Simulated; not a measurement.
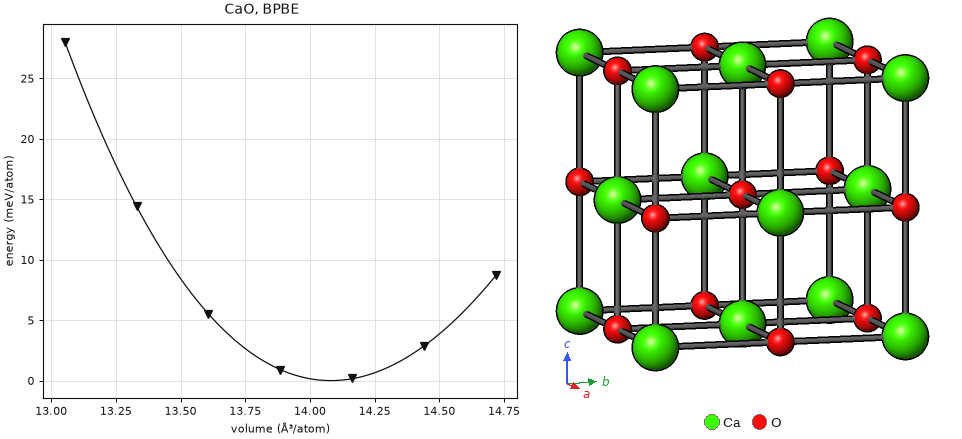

Plotted: energy against volume for CaO, space group Fm-3m (No. 225). The conventional cell is drawn beside the plot.

Starting cell:
```cif
data_structure
_symmetry_space_group_name_H-M 'P 1'
_symmetry_Int_Tables_number 1
_cell_length_a 3.3991
_cell_length_b 3.3991
_cell_length_c 3.3991
_cell_angle_alpha 60.000
_cell_angle_beta 60.000
_cell_angle_gamma 60.000
_cell_volume 27.77
loop_
_atom_site_label
_atom_site_type_symbol
_atom_site_fract_x
_atom_site_fract_y
_atom_site_fract_z
_atom_site_occupancy
Ca1 Ca 0.00000 0.00000 0.00000 1
O1 O 0.50000 0.50000 0.50000 1
```

Computed with an electronic-structure code: plane-wave DFT, no spin polarisation; energies at scaled volumes of the given cell, shape and fractions fixed, counted from the fit's minimum, third-order Birch-Murnaghan fit. Level: BPBE.

k mesh 10×10×10; occupations Fermi–Dirac; smearing width 0.05 eV; potentials built-in PAW; wave cutoff 420 eV; density cutoff 1680 eV.

This calculation gives: equilibrium volume 14.08 Å³/atom and bulk modulus 104 GPa.

Now Ca is replaced by Cd on all its sites, which gives CdO in the same structure. Predict the effect.

The equilibrium volume falls from 14.08 to 13.50 Å³/atom (−4.1 %) and the bulk modulus rises from 104 to 127 GPa (+22 %).

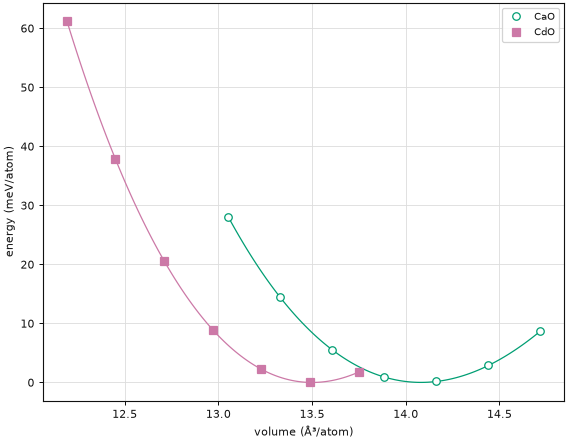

The two results together.

For both, limits of the calculation: the functional was run on potentials made for another functional.

V0 and the bulk modulus come from third-order Birch–Murnaghan fits.

Cost: of two timed runs behind this (BPBE equation of state; inputs of 2 atoms), the shorter needed 4.9 s of wall time and the longer 6.3 s, on 2 threads of Arm Neoverse V1. The hosts were shared, so the times are rough. The program was a development build.
